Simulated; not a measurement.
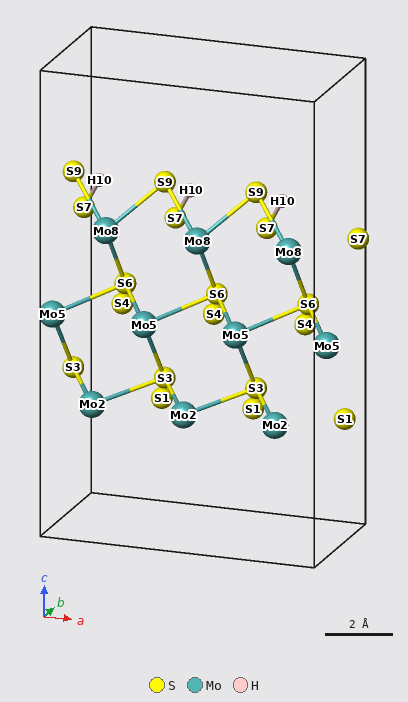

**Figure 1.** The starting structure (ball-and-stick view of the 3 × 1 repeat of the cell, with the vacuum cut short, seen slightly off an axis; atoms are numbered from 1 in the order of the input). An atom can appear more than once, as a periodic image.

# Geometry relaxation, with input and output: Mo3HS6 (part 1 of 2)

Mo3HS6 (slab, 10 atoms in the cell), computed with DFT PBEsol, scalar-relativistic, plane waves, PAW, no spin polarisation.

The structure derives from an entry of the Crystallography Open Database. The input holds or restrains some coordinates. It belongs to a series of runs on one base structure; here: H over the place (0/6, 3/6) of the surface cell, its height relaxed. Figures and captions count atoms from 1; the log counts them from 0 in places.

Output
```
Engine: dft, x86_64-unknown-linux-gnu
Pseudopotentials: kind: paw
Pseudopotential: S, paw, valence charge 6, recommended cutoff 420 eV (normal), S.paw
Pseudopotential: Mo, paw, valence charge 14, recommended cutoff 420 eV (normal), Mo.paw
Pseudopotential: H, paw, valence charge 1, recommended cutoff 420 eV (normal), H.paw
Functional definition: PBEsol
  exchange = pbesol_x
  correlation = pbesol_c
Crystal: 10 atoms, lattice volume = 492.610 Å³
Basis set: ecut = 420 eV, 9633 PW (Γ), exchange–correlation on 48×90×360 points (8 copies of the dense FFT grid, shifted against one another)
Bands: 50, of which v1, the nominal top of the filled ones, is band 40 counted from 1 (39 counted from 0)
Symmetry: 1 space group operations
Space group: P1 (ITA 1), of the structure as read, at distance tolerance 7.9e-5 Å
k-points: 26 of 50 (time reversal used)
Non-local potential: S, projectors of the file, l = 0: 2, l = 1: 2, l = 2: 2
Non-local potential: Mo, projectors of the file, l = 0: 3, l = 1: 2, l = 2: 2, l = 3: 1
Non-local potential: H, projectors of the file, l = 0: 2, l = 1: 1
PAW form: soft (Blöchl's): semilocal exchange-correlation on the pseudo side does not see the compensation charge
PAW frozen core: S, regenerated for the run's functional, and the local potential with it (the file was generated under x = pbe(κ = 0.804, μ = 0.2195149727645171), c = pbe(β = 0.06672455060314922))
PAW frozen core: Mo, regenerated for the run's functional, and the local potential with it (the file was generated under x = pbe(κ = 0.804, μ = 0.2195149727645171), c = pbe(β = 0.06672455060314922))
PAW one-centre angular grid: S, 110 points (default); XC on 64 Gauss nodes
PAW one-centre angular grid: Mo, 590 points (default); XC on 64 Gauss nodes
PAW one-centre angular grid: H, 110 points (default); XC on 64 Gauss nodes
Initial density: superposition of atomic densities (neutral atoms: chi_scale 0, normalization atom), corrected by the library's trained network
Initial wavefunctions: pseudopotential atomic-orbital guess
Functional: x = pbesol(κ = 0.804, μ = 0.12345679012345678), c = pbesol(β = 0.046)
SCF iter   1: F=—  HF=-20020.888383 eV  |F-HF|=—  |Δ(HF+E_count)|=         —  Δρ=8.16e-3  dr2=1.77e0  ethr=1.77e-3  p=-0.015 e·Å  D=-5.56e-3 V/Å  ΔV_dip=0.14 eV  dr2_dipole=4.50e-1  V_vac-E_F(+/−)=4.81/4.66 eV  ⟨swp⟩=9.0  Hψ=6270  notcnv=0
efield: sawtooth ramp at fractional position 0.9542 (placed from the atoms, in the widest stretch of the axis that holds none; the zero of the levels goes with the place), width 0.0400; the density the first Hamiltonian is built on has a dipole p = -0.015 e·Å; the dipole correction subtracts the counter field D = -5.56e-3 V/Å, which shifts the + side's vacuum level by +0.14 eV against the − side's; the planar-averaged density in the ramp window peaks in size at 7.9e-7 e/Å³
preconditioner: auto → LDOS  [insulator: Δε(μ)=0.206 eV  Ē_g=7.548 eV  σ=0.100 eV  W_gap=0.86  n_scr=46 (ndim 8)  ℏωp=12.4 eV  f_vac=0.613  D(μ)=0.69/eV (n_scr^D=4)  ε∞_Penn≈3.7  β→1.0]
SCF iter   2: F=—  HF=-20021.036878 eV  |F-HF|=—  |Δ(HF+E_count)|=   1.48e-1  Δρ=1.23e-2  dr2=7.39e0  ethr=1.77e-3  p=-0.088 e·Å  D=-3.23e-2 V/Å  ΔV_dip=0.83 eV  dr2_dipole=2.19e0  V_vac-E_F(+/−)=5.81/4.98 eV  ⟨swp⟩=3.8  Hψ=2296  notcnv=0  defer=69  recentre
SCF iter   3: F=—  HF=-20020.809658 eV  |F-HF|=—  |Δ(HF+E_count)|=   2.27e-1  Δρ=3.89e-3  dr2=4.57e-1  ethr=1.77e-3  p=-0.024 e·Å  D=-8.72e-3 V/Å  ΔV_dip=0.22 eV  dr2_dipole=1.22e-1  V_vac-E_F(+/−)=5.04/4.82 eV  ⟨swp⟩=2.8  Hψ=1935  notcnv=0  defer=68
SCF iter   4: F=—  HF=-20020.799545 eV  |F-HF|=—  |Δ(HF+E_count)|=   1.01e-2  Δρ=1.74e-3  dr2=7.35e-2  ethr=5.79e-4  p=-0.030 e·Å  D=-1.11e-2 V/Å  ΔV_dip=0.28 eV  dr2_dipole=2.43e-3  V_vac-E_F(+/−)=5.16/4.88 eV  ⟨swp⟩=1.0  Hψ=1486  notcnv=0  defer=63
SCF iter   5: F=—  HF=-20020.790804 eV  |F-HF|=—  |Δ(HF+E_count)|=   8.74e-3  Δρ=2.94e-4  dr2=1.14e-3  ethr=9.31e-5  p=-0.034 e·Å  D=-1.25e-2 V/Å  ΔV_dip=0.32 eV  dr2_dipole=3.06e-4  V_vac-E_F(+/−)=5.25/4.93 eV  ⟨swp⟩=2.0  Hψ=1525  notcnv=0  defer=65
SCF iter   6: F=—  HF=-20020.790498 eV  |F-HF|=—  |Δ(HF+E_count)|=   3.07e-4  Δρ=1.48e-4  dr2=3.72e-4  ethr=1.44e-6  p=-0.031 e·Å  D=-1.15e-2 V/Å  ΔV_dip=0.29 eV  dr2_dipole=3.75e-5  V_vac-E_F(+/−)=5.23/4.94 eV  ⟨swp⟩=3.2  Hψ=2457  notcnv=0  defer=65
SCF iter   7: F=—  HF=-20020.790504 eV  |F-HF|=—  |Δ(HF+E_count)|=   6.65e-6  Δρ=4.34e-5  dr2=1.63e-5  ethr=4.70e-7  p=-0.031 e·Å  D=-1.15e-2 V/Å  ΔV_dip=0.30 eV  dr2_dipole=1.37e-6  V_vac-E_F(+/−)=5.24/4.94 eV  ⟨swp⟩=2.0  Hψ=1544  notcnv=0  defer=65
SCF iter   8: F=-20020.790510 eV  HF=-20020.790509 eV  |F-HF|=7.14e-7  |Δ(HF+E_count)|=   4.63e-6  Δρ=1.75e-5  dr2=1.75e-6  ethr=1.27e-8  p=-0.031 e·Å  D=-1.14e-2 V/Å  ΔV_dip=0.29 eV  dr2_dipole=2.92e-8  V_vac-E_F(+/−)=5.24/4.94 eV  ⟨swp⟩=20.4  Hψ=12956  notcnv=0
SCF 1 converged in 8 iterations: F = -20020.790510 eV  dr2 = 1.75e-6
  greatest PAW one-centre occupation: 0.999 electrons in one spin orbital (limit 2), on the Mo atom at site 7 (counted from 0), in its partial waves of l = 0
relax step   1: F+E_penalty+E_count = -20020.79050952 eV  Δ(F+E_penalty+E_count) = +0.000e0 eV  max|allowed force component| = 5.834e-1 eV/Å  Δτ_max = 0.0000 Å  (8 SCF iters, dr2 threshold 1.00e-5 eV, accepted)
Initial density: handed on by an earlier stage of this run
Initial wavefunctions: those handed on with the density
iter 1 solved again at ethr=1.46e-6 eV; its pass at ethr=3.10e-3 eV (dr2=1.15e-3 eV) is discarded
SCF iter   1: F=—  HF=-20020.802721 eV  |F-HF|=—  |Δ(HF+E_count)|=         —  Δρ=6.59e-4  dr2=1.20e-3  ethr=1.46e-6  p=-0.031 e·Å  D=-1.14e-2 V/Å  ΔV_dip=0.29 eV  dr2_dipole=2.59e-5  V_vac-E_F(+/−)=5.24/4.95 eV  ⟨swp⟩=3.0  Hψ=4065  notcnv=0  defer=44
efield: sawtooth ramp at fractional position 0.9542 (handed on by an earlier solve), width 0.0400; the density the first Hamiltonian is built on has a dipole p = -0.031 e·Å; the dipole correction subtracts the counter field D = -1.14e-2 V/Å, which shifts the + side's vacuum level by +0.29 eV against the − side's; the planar-averaged density in the ramp window peaks in size at 2.8e-7 e/Å³
preconditioner: auto → LDOS  [metal: Δε(μ)=0.080 eV  Ē_g=7.537 eV  σ=0.100 eV  W_gap=0.40  n_scr=46 (ndim 8)  ℏωp=12.4 eV  f_vac=0.613  D(μ)=1.94/eV (n_scr^D=6)  β→1.0]
SCF iter   2: F=—  HF=-20020.802500 eV  |F-HF|=—  |Δ(HF+E_count)|=   2.22e-4  Δρ=2.20e-4  dr2=4.39e-4  ethr=1.46e-6  p=-0.033 e·Å  D=-1.20e-2 V/Å  ΔV_dip=0.31 eV  dr2_dipole=4.70e-5  V_vac-E_F(+/−)=5.25/4.94 eV  ⟨swp⟩=2.0  Hψ=1939  notcnv=0  defer=44
SCF iter   3: F=—  HF=-20020.802400 eV  |F-HF|=—  |Δ(HF+E_count)|=   9.95e-5  Δρ=8.67e-5  dr2=1.36e-4  ethr=5.56e-7  p=-0.031 e·Å  D=-1.13e-2 V/Å  ΔV_dip=0.29 eV  dr2_dipole=2.89e-5  V_vac-E_F(+/−)=5.24/4.95 eV  ⟨swp⟩=2.0  Hψ=1944  notcnv=0  defer=44
SCF iter   4: F=-20020.802369 eV  HF=-20020.802383 eV  |F-HF|=1.36e-5  |Δ(HF+E_count)|=   1.75e-5  Δρ=3.32e-5  dr2=1.49e-5  ethr=2.69e-8  p=-0.031 e·Å  D=-1.16e-2 V/Å  ΔV_dip=0.30 eV  dr2_dipole=5.60e-7  V_vac-E_F(+/−)=5.24/4.95 eV  ⟨swp⟩=18.9  Hψ=13601  notcnv=0
SCF 2 converged in 4 iterations: F = -20020.802369 eV  dr2 = 1.49e-5
relax step   2: F+E_penalty+E_count = -20020.80236898 eV  Δ(F+E_penalty+E_count) = -1.186e-2 eV  max|allowed force component| = 3.063e-1 eV/Å  Δτ_max = 0.0268 Å  (4 SCF iters, dr2 threshold 2.13e-5 eV, accepted)
SCF iter   1: F=—  HF=-20020.807688 eV  |F-HF|=—  |Δ(HF+E_count)|=         —  Δρ=7.28e-4  dr2=1.52e-3  ethr=1.95e-5  p=-0.031 e·Å  D=-1.16e-2 V/Å  ΔV_dip=0.30 eV  dr2_dipole=2.68e-5  V_vac-E_F(+/−)=5.24/4.95 eV  ⟨swp⟩=3.0  Hψ=2743  notcnv=0  defer=43
efield: sawtooth ramp at fractional position 0.9542 (handed on by an earlier solve), width 0.0400; the density the first Hamiltonian is built on has a dipole p = -0.031 e·Å; the dipole correction subtracts the counter field D = -1.16e-2 V/Å, which shifts the + side's vacuum level by +0.30 eV against the − side's; the planar-averaged density in the ramp window peaks in size at 2.4e-7 e/Å³
preconditioner: auto → LDOS  [metal: Δε(μ)=0.092 eV  Ē_g=7.526 eV  σ=0.100 eV  W_gap=0.45  n_scr=46 (ndim 8)  ℏωp=12.4 eV  f_vac=0.613  D(μ)=1.89/eV (n_scr^D=6)  β→1.0]
SCF iter   2: F=—  HF=-20020.807423 eV  |F-HF|=—  |Δ(HF+E_count)|=   2.65e-4  Δρ=2.63e-4  dr2=6.31e-4  ethr=1.93e-6  p=-0.033 e·Å  D=-1.21e-2 V/Å  ΔV_dip=0.31 eV  dr2_dipole=4.42e-5  V_vac-E_F(+/−)=5.25/4.95 eV  ⟨swp⟩=2.9  Hψ=2305  notcnv=0  defer=45
SCF iter   3: F=—  HF=-20020.807274 eV  |F-HF|=—  |Δ(HF+E_count)|=   1.49e-4  Δρ=9.63e-5  dr2=1.62e-4  ethr=7.99e-7  p=-0.031 e·Å  D=-1.15e-2 V/Å  ΔV_dip=0.30 eV  dr2_dipole=2.10e-5  V_vac-E_F(+/−)=5.24/4.95 eV  ⟨swp⟩=2.0  Hψ=1945  notcnv=0  defer=45
SCF iter   4: F=—  HF=-20020.807256 eV  |F-HF|=—  |Δ(HF+E_count)|=   1.81e-5  Δρ=2.77e-5  dr2=8.20e-6  ethr=2.05e-7  p=-0.032 e·Å  D=-1.16e-2 V/Å  ΔV_dip=0.30 eV  dr2_dipole=4.52e-7  V_vac-E_F(+/−)=5.25/4.95 eV  ⟨swp⟩=2.0  Hψ=1903  notcnv=0  defer=45
SCF iter   5: F=-20020.807255 eV  HF=-20020.807255 eV  |F-HF|=2.80e-7  |Δ(HF+E_count)|=   1.51e-6  Δρ=8.00e-6  dr2=5.04e-7  ethr=7.42e-9  p=-0.032 e·Å  D=-1.17e-2 V/Å  ΔV_dip=0.30 eV  dr2_dipole=1.93e-10  V_vac-E_F(+/−)=5.25/4.95 eV  ⟨swp⟩=19.4  Hψ=12497  notcnv=0
SCF 3 converged in 5 iterations: F = -20020.807255 eV  dr2 = 5.04e-7
relax step   3: F+E_penalty+E_count = -20020.80725457 eV  Δ(F+E_penalty+E_count) = -4.886e-3 eV  max|allowed force component| = 2.032e-2 eV/Å  Δτ_max = 0.0304 Å  (5 SCF iters, dr2 threshold 5.86e-6 eV, accepted)
SCF iter   1: F=—  HF=-20020.807362 eV  |F-HF|=—  |Δ(HF+E_count)|=         —  Δρ=5.52e-5  dr2=8.95e-6  ethr=1.03e-7  p=-0.032 e·Å  D=-1.17e-2 V/Å  ΔV_dip=0.30 eV  dr2_dipole=1.82e-7  V_vac-E_F(+/−)=5.25/4.95 eV  ⟨swp⟩=3.0  Hψ=2588  notcnv=0
efield: sawtooth ramp at fractional position 0.9542 (handed on by an earlier solve), width 0.0400; the density the first Hamiltonian is built on has a dipole p = -0.032 e·Å; the dipole correction subtracts the counter field D = -1.17e-2 V/Å, which shifts the + side's vacuum level by +0.30 eV against the − side's; the planar-averaged density in the ramp window peaks in size at 3.3e-7 e/Å³
preconditioner: auto → LDOS  [metal: Δε(μ)=0.090 eV  Ē_g=7.526 eV  σ=0.100 eV  W_gap=0.44  n_scr=46 (ndim 8)  ℏωp=12.4 eV  f_vac=0.613  D(μ)=1.90/eV (n_scr^D=6)  β→1.0]
SCF iter   2: F=—  HF=-20020.807279 eV  |F-HF|=—  |Δ(HF+E_count)|=   8.33e-5  Δρ=2.14e-5  dr2=4.48e-6  ethr=1.13e-8  p=-0.032 e·Å  D=-1.17e-2 V/Å  ΔV_dip=0.30 eV  dr2_dipole=3.23e-7  V_vac-E_F(+/−)=5.25/4.95 eV  ⟨swp⟩=2.9  Hψ=2270  notcnv=0
SCF iter   3: F=—  HF=-20020.807278 eV  |F-HF|=—  |Δ(HF+E_count)|=   7.66e-7  Δρ=1.15e-5  dr2=2.26e-6  ethr=5.67e-9  p=-0.032 e·Å  D=-1.17e-2 V/Å  ΔV_dip=0.30 eV  dr2_dipole=1.42e-7  V_vac-E_F(+/−)=5.25/4.95 eV  ⟨swp⟩=2.0  Hψ=1946  notcnv=0
SCF iter   4: F=-20020.807278 eV  HF=-20020.807278 eV  |F-HF|=4.73e-8  |Δ(HF+E_count)|=   1.96e-7  Δρ=2.81e-6  dr2=6.50e-8  ethr=1.27e-10  p=-0.032 e·Å  D=-1.17e-2 V/Å  ΔV_dip=0.30 eV  dr2_dipole=4.64e-9  V_vac-E_F(+/−)=5.25/4.95 eV  ⟨swp⟩=13.4  Hψ=11019  notcnv=0
SCF 4 converged in 4 iterations: F = -20020.807278 eV  dr2 = 6.50e-8
relax step   4: F+E_penalty+E_count = -20020.80727811 eV  Δ(F+E_penalty+E_count) = -2.354e-5 eV  max|allowed force component| = 6.922e-4 eV/Å  Δτ_max = 0.0022 Å  (4 SCF iters, accepted)
```

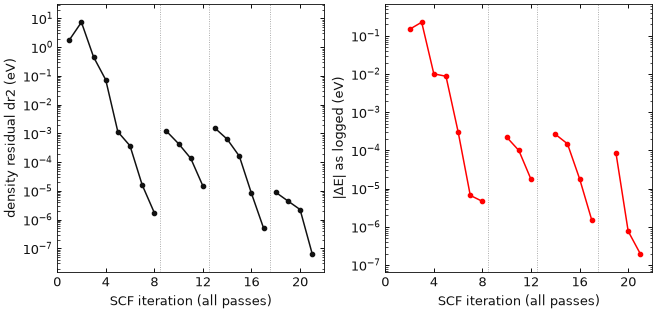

**Figure 2.** Convergence of the self-consistent field: density residual dr2 and size of the energy change against the SCF iteration. The dotted lines part the SCF passes of the relaxation: geometry steps, rejected trials and re-solves on a re-selected basis. The passes take 8, 4, 5 and 4 iterations.

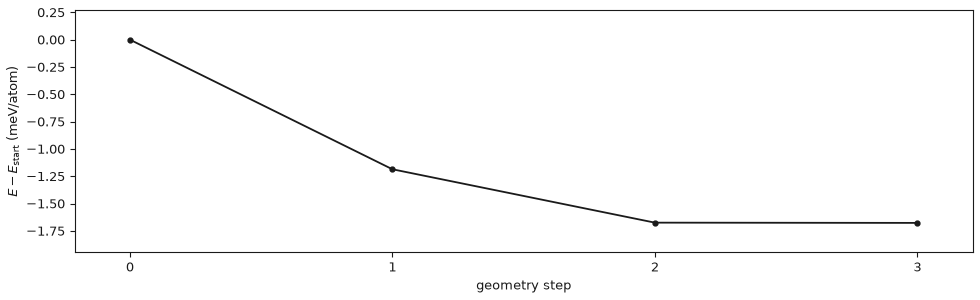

**Figure 3.** Progress of the restrained relaxation, step by step (the first geometry is step 0 here and step 1 in the log).

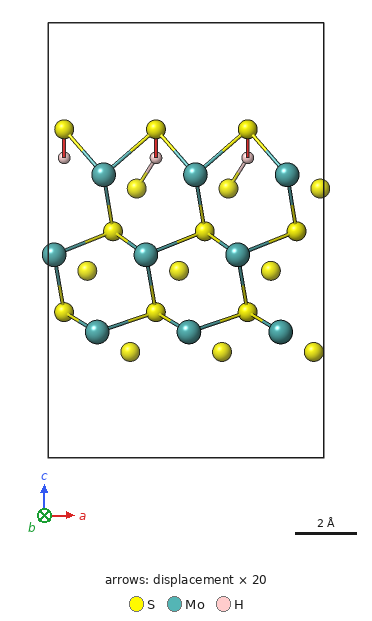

**Figure 4.** The starting structure with the displacements as red arrows, magnified 20 times (ball-and-stick view of the 3 × 1 repeat of the cell, with the vacuum cut short, along the b axis). H10 moves most: 0.059 Å. S and Mo stay in place. The cell doesn't change. Among the contacts that change: S7–H10 1.369 → 1.413 Å. After 3 geometry steps the energy has fallen by 1.7 meV per atom. The largest force component left free by the constraints goes from 0.58 to 0.00069 eV/Å. (Atoms are counted from 1 in the order of the input.)

Time and hardware: the PBEsol relaxation behind this (10 atoms in its input) took 59 s of wall time on 4 threads of Intel Xeon Platinum 8259CL (Skylake/Cascade Lake), with a peak memory of 1.2 GiB. The command was `dft run input.yaml --threads 4 --pin off --max-ram 10240MiB --backend cpu --events-out ev --progress --plain --runs-dir out`. The host was shared, and the program was a development build.
